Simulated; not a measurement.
This input was run:

```yaml
crystal:
  lattice:
    - [2.9916, 0.0, 0.0]
    - [0.0, 2.9916, 0.0]
    - [0.0, 0.0, 2.9916]
  atoms:
    - { symbol: Ru, position: [0.5, 0.5, 0.5] }
    - { symbol: Al, position: [0.0, 0.0, 0.0] }
hamiltonian:
  xc: pbesol
  pseudopotentials: { kind: paw_fr }
magnetization:
  noncollinear: true
  spin_orbit: true
kpoints:
  mp_grid: { grid: [9, 9, 9] }
  band_path:
    path:
      - [[0.0, 0.0, 0.0], [0.0, 0.5, 0.0], [0.5, 0.5, 0.0], [0.0, 0.0, 0.0], [0.5, 0.5, 0.5], [0.0, 0.5, 0.0]]
      - [[0.5, 0.5, 0.0], [0.5, 0.5, 0.5]]
    npoints: 14
scf:
  occupations: { method: fermi_dirac, width: 0.05 }
  n_extra_bands: 6
output:
  forces: true
  stress: true
  eigenvalues: true
  fatbands: false
```

System: CsCl-type RuAl, space group Pm-3m, 2 atoms in the cell.

Computed with an electronic-structure code: PBEsol, built-in PAW, spin-orbit coupling, no magnetisation, 9×9×9 k mesh, 420 eV cutoff, Fermi-Dirac smearing of 0.05 eV.

Predict the main features of the band structure. The path is Γ–X–M–Γ–R–X|M–R.

A metal: 6 spinor bands cross the Fermi level along this path (the two partners of a degenerate pair count as two). Bands cross the Fermi level on every line of the path. At Γ the nearest levels lie 3.54 eV below and 0.16 eV above the Fermi level.

The PAW data sets were made with another functional. The cell is at −3 GPa in this functional.

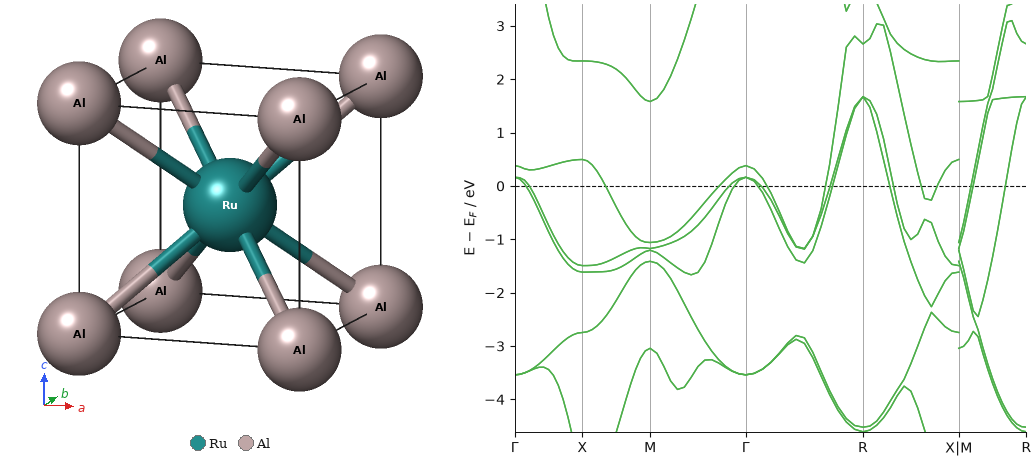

Band structure, beside the structure. Energies are counted from the Fermi level.

Timing: the PBEsol band structure with spin-orbit coupling behind this (2 atoms in its input) took 14 s (wall time) on 2 threads of Intel Xeon at 2.5 GHz (Skylake/Cascade Lake), with a peak memory of 0.41 GiB. Command: `dft run input.yaml --threads 2 --pin off --max-ram 5632MiB --backend cpu --events-out ev --progress --plain --runs-dir out`. The host was shared, so the time is rough. The program was a development build.
